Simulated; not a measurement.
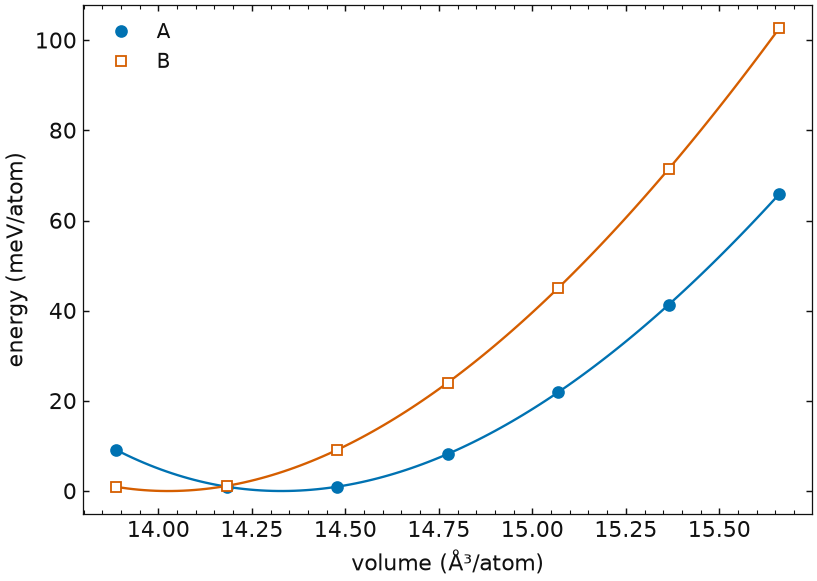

The figure compares two calculations of the energy against volume, each curve from its own zero. The first is for AlPt, space group Pm-3m (No. 221).

The cell holds 2 atoms.

How it was computed, with an electronic-structure code: plane-wave DFT, no spin polarisation; energies at scaled volumes of the given cell, shape and fractions fixed, counted from the fit's minimum, third-order Birch-Murnaghan fit. Level: PBEsol.

```
       setting        value
        k mesh        9×9×9
   occupations  Fermi–Dirac
smearing width      0.05 eV
    potentials   built-in PAW
   wave cutoff       420 eV
density cutoff      1680 eV
```

In the second, the level changes from PBEsol to LDA.

Which of A and B is the second calculation, and what did the change do?

B. The equilibrium volume falls from 14.33 to 14.03 Å³/atom (−2.1 %) and the bulk modulus rises from 202 to 214 GPa (+5.9 %).

For both, limits of the calculation: spin-orbit coupling left out, heavy elements.

V0 and the bulk modulus come from third-order Birch–Murnaghan fits.

Cost: 16 timed runs behind this (inputs of 2 atoms) took 0.62 to 10 s of wall time each (median 1.2 s), on 1 to 2 threads of AMD EPYC 7R13 (Zen 3) or Intel Xeon at 2.3 GHz. The hosts were shared, so the times are rough. The program was a development build.
